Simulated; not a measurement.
**Si$_{16}$S: geometry relaxation (part 4 of 4)**

The same run, continued: Si$_{16}$S (slab, 17 atoms in the cell); DFT PBE, scalar-relativistic, plane waves, PAW, PAW set soft_1, spin-polarised; cutoff 420 eV, 4×4×1 k-mesh, Gaussian smearing of 0.05 eV, collinear spins. The structure derives from a Materials Project entry. The input holds or restrains some coordinates.

Geometry of the input (Å; fractional positions):
```
7.7022  0.0000  0.0000
0.0000  6.3647  0.0000
0.0000  0.0000  19.7525
Si 0.0000  0.9371  0.2025
Si 0.5000  0.9371  0.2025
Si 0.0000  0.5629  0.2025
Si 0.5000  0.5629  0.2025
Si 0.2500  0.4371  0.2588
Si 0.7500  0.4371  0.2588
Si 0.2500  0.0629  0.2588
Si 0.7500  0.0629  0.2588
Si 0.2500  0.9333  0.3721
Si 0.7500  0.9333  0.3721
Si 0.2500  0.5667  0.3721
Si 0.7500  0.5667  0.3721
Si 0.0000  0.4260  0.4178
Si 0.5000  0.4260  0.4178
Si 0.0000  0.0740  0.4178
Si 0.5000  0.0740  0.4178
S  0.2500  0.4260  0.4730
```

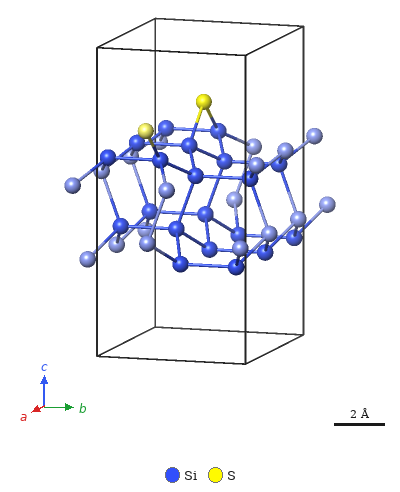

Figure 1. The geometry at step 5 of the log (ball-and-stick view of the cell of the calculation, with the vacuum cut short, seen slightly off an axis; neighbours outside the cell are drawn fainter).

### Trajectory as extended XYZ, continued
```
17
Lattice="7.7022 0.0000 0.0000 0.0000 6.3647 0.0000 0.0000 0.0000 19.7525" Properties=species:S:1:pos:R:3:forces:R:3 step=4 energy=-11066.98640
Si    0.0000    5.9641    4.0000   -0.0887  -0.5796   0.6066
Si    3.8511    5.9641    4.0000    0.0887  -0.5796   0.6066
Si    0.0000    3.5829    4.0000    0.1176   0.5027   0.6162
Si    3.8511    3.5829    4.0000   -0.1176   0.5027   0.6162
Si    1.9255    2.7818    5.1117    0.0000   0.0844  -0.9211
Si    5.7766    2.7818    5.1117    0.0000  -0.1185  -0.5592
Si    1.9255    0.4005    5.1117    0.0000   0.0773  -0.5813
Si    5.7766    0.4005    5.1117    0.0000   0.0631  -0.7049
Si    1.9255    5.9402    7.3491    0.0000   0.0632  -0.0295
Si    5.7766    5.9402    7.3491    0.0000   0.0272   0.1363
Si    1.9255    3.6068    7.3491    0.0000   0.0094  -0.6952
Si    5.7766    3.6068    7.3491    0.0000   0.6048   0.1760
Si    0.0000    2.7113    8.2525    1.1860  -0.0461   0.5306
Si    3.8511    2.7113    8.2525   -1.1860  -0.0461   0.5306
Si    0.0000    0.4710    8.2525   -0.0970  -0.4694  -0.0552
Si    3.8511    0.4710    8.2525    0.0970  -0.4694  -0.0552
S     1.9255    2.7113    9.8139    0.0000   0.3738  -0.2175
17
Lattice="7.7022 0.0000 0.0000 0.0000 6.3647 0.0000 0.0000 0.0000 19.7525" Properties=species:S:1:pos:R:3:forces:R:3 step=5 energy=-11066.99104
Si    0.0000    5.9641    4.0000   -0.0994  -0.5878   0.6201
Si    3.8511    5.9641    4.0000    0.0994  -0.5878   0.6201
Si    0.0000    3.5829    4.0000    0.1216   0.4973   0.6042
Si    3.8511    3.5829    4.0000   -0.1216   0.4973   0.6042
Si    1.9255    2.7818    5.1117    0.0000   0.0759  -0.9330
Si    5.7766    2.7818    5.1117    0.0000  -0.1076  -0.5545
Si    1.9255    0.4005    5.1117    0.0000   0.0733  -0.5611
Si    5.7766    0.4005    5.1117    0.0000   0.0618  -0.7028
Si    1.9255    5.9402    7.3491    0.0000   0.0809  -0.0386
Si    5.7766    5.9402    7.3491    0.0000   0.0311   0.1304
Si    1.9255    3.6068    7.3491    0.0000   0.0343  -0.7200
Si    5.7766    3.6068    7.3491    0.0000   0.6130   0.1568
Si    0.0000    2.7113    8.2525    1.0671  -0.0786   0.4315
Si    3.8511    2.7113    8.2525   -1.0671  -0.0786   0.4315
Si    0.0000    0.4710    8.2525   -0.1183  -0.4650  -0.0634
Si    3.8511    0.4710    8.2525    0.1183  -0.4650  -0.0634
S     1.9255    2.7113    9.7628    0.0000   0.4055   0.0383
17
Lattice="7.7022 0.0000 0.0000 0.0000 6.3647 0.0000 0.0000 0.0000 19.7525" Properties=species:S:1:pos:R:3:forces:R:3 step=6 energy=-11066.99118
Si    0.0000    5.9641    4.0000   -0.0978  -0.5863   0.6181
Si    3.8511    5.9641    4.0000    0.0978  -0.5863   0.6181
Si    0.0000    3.5829    4.0000    0.1212   0.4978   0.6060
Si    3.8511    3.5829    4.0000   -0.1212   0.4978   0.6060
Si    1.9255    2.7818    5.1117    0.0000   0.0771  -0.9317
Si    5.7766    2.7818    5.1117    0.0000  -0.1093  -0.5552
Si    1.9255    0.4005    5.1117    0.0000   0.0740  -0.5642
Si    5.7766    0.4005    5.1117    0.0000   0.0620  -0.7032
Si    1.9255    5.9402    7.3491    0.0000   0.0782  -0.0373
Si    5.7766    5.9402    7.3491    0.0000   0.0306   0.1313
Si    1.9255    3.6068    7.3491    0.0000   0.0304  -0.7162
Si    5.7766    3.6068    7.3491    0.0000   0.6121   0.1598
Si    0.0000    2.7113    8.2525    1.0855  -0.0739   0.4457
Si    3.8511    2.7113    8.2525   -1.0855  -0.0739   0.4457
Si    0.0000    0.4710    8.2525   -0.1152  -0.4657  -0.0622
Si    3.8511    0.4710    8.2525    0.1152  -0.4657  -0.0622
S     1.9255    2.7113    9.7700    0.0000   0.4010   0.0015
```

### Summary

```tsv
quantity	value
outcome	converged under the restraints of the input
electrons treated	70
free energy	−11066.9912 eV
work function, top face	4.99 eV
work function, bottom face	4.76 eV
Fermi energy	−0.971 eV
gap on the k-point mesh	none (metallic)
net moment of the cell	0.00 μB
integrated absolute moment	0.00 μB
final volume	968.31 Å³
work function (upper face)	4.99 eV
largest force (length of the vector) at the end, held atoms and coordinates included	1.176 eV/Å
hardware	4 threads of AMD EPYC (Zen 5), 32 GiB of memory available, shared host
wall time	2 min (CPU time 7.7 min)
peak memory	1.9 GiB
```

### Notes

The electronic state found may not be the lowest one. Notes on the run: a screening estimate came out negative during mixing; starting moments were lost or changed; the exchange-correlation potential is rough where the density is thin.
